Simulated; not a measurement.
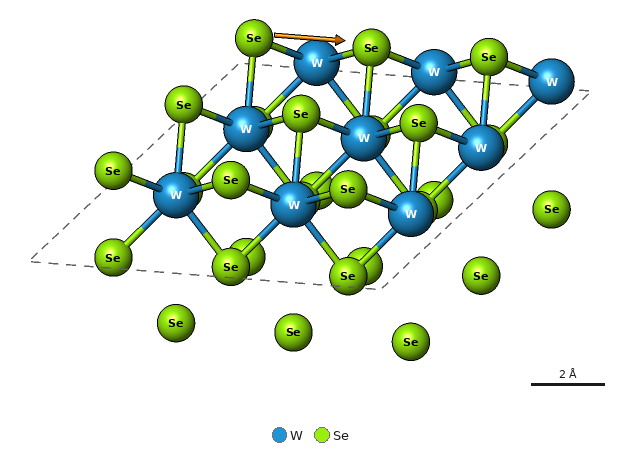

Energy scan for a crystal of WSe₂ (P6_3/mmc), in which the crystal above a cut along the (0 0 1) plane of the conventional cell (between a plane of Se below and one of W above, 1.67 Å apart) is slid rigidly by fractions of an in-plane lattice vector 3.27 Å long (a generalised stacking fault). One cut stands in each cell, which starts 13.2 Å high; nothing is relaxed, and the dashed outline marks the cut, the arrow on top the direction of slip. The picture shows the perfect crystal around the cut (dashed). Style: ball-and-stick. Shown: the layers on both sides of the cut, obliquely from above.

These are results of DFT PBEsol, scalar-relativistic, plane waves, PAW, not measurements. Set-up: plane-wave cutoff 420 eV; k-point mesh 9 × 9 × 2; occupations gaussian; smearing width 0.05 eV; no spin polarisation. Energies (free energies at the smearing named) are counted from the relaxed crystal.

The input:
```yaml
crystal:
  lattice:
    - [-3.2711504052, 0.0, 0.0]
    - [-1.6355752026, -2.8328993505, 0.0]
    - [0.0, 0.0, 13.2206689562]
  atoms:
    - { symbol: W, position: [0.3333333333, 0.3333333333, 0.25] }
    - { symbol: W, position: [0.6666666667, 0.6666666667, 0.75] }
    - { symbol: Se, position: [0.3333333333, 0.3333333333, 0.6233861811] }
    - { symbol: Se, position: [0.6666666667, 0.6666666667, 0.1233861811] }
    - { symbol: Se, position: [0.3333333333, 0.3333333333, 0.8766138189] }
    - { symbol: Se, position: [0.6666666667, 0.6666666667, 0.3766138189] }
basis:
  ecutwfc: 420
kpoints:
  mp_grid: { grid: [9, 9, 2] }
hamiltonian:
  xc: pbesol
scf:
  occupations: { method: gaussian, width: 0.05 }
output:
  forces: true
  stress: true
  eigenvalues: true
  write_density: true
  write_potential: true
  elf: true
  volumetric_format: npy
```

Command:
```bash
dft run input.yaml --threads 2 --pin off --max-ram 5120MiB --backend cpu --events-out ev --progress --plain --runs-dir out
```

Question: Give the energy at each point (the slip: 0.00, 0.10, 0.20, 0.30, 0.40, 0.50, 0.60, 0.70, 0.80, 0.90, 1.00).

Answer:
| slip (fraction of the lattice vector) | γ (mJ/m²) |
| --- | --- |
| 0.00 | 0 |
| 0.10 | 828 |
| 0.20 | 3116 |
| 0.30 | 5740 |
| 0.40 | 7795 |
| 0.50 | 8635 |
| 0.60 | 7795 |
| 0.70 | 5740 |
| 0.80 | 3116 |
| 0.90 | 828 |
| 1.00 | 0 |

Points that are alike by symmetry were computed once.

The curve starts and ends at zero, since a full lattice vector restores the crystal. Its highest computed point is 8635 mJ/m² at slip 0.50, which the unstable stacking-fault energy of this rigid path equals or slightly exceeds. No local minimum shows among the points, so there is no metastable fault on this line. The path is symmetric about half-way. Relaxation across the fault would lower the values. The band gap on the mesh, 1.14 eV in the reference, closes at 0.40, 0.50.

As a plot (hollow markers are points alike by symmetry):

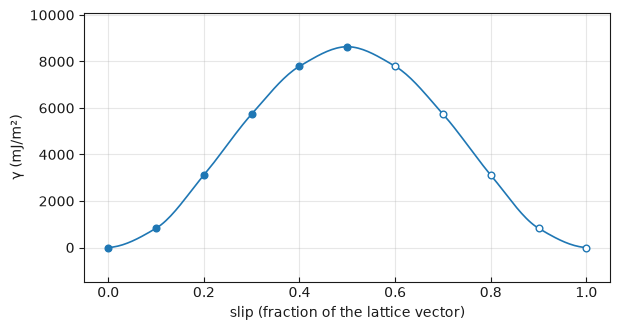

Limits of the set-up: without a dispersion correction the spacing of layers or molecules that only dispersion holds together is unreliable.

Timing: 6 of the runs behind this (PBEsol single point; inputs of 6 atoms) needed 6.8 to 29 s of wall time each (median 26 s), on 2 threads of AMD EPYC 7R43 (Zen 3). The hosts were shared with other jobs. The program was a development build.
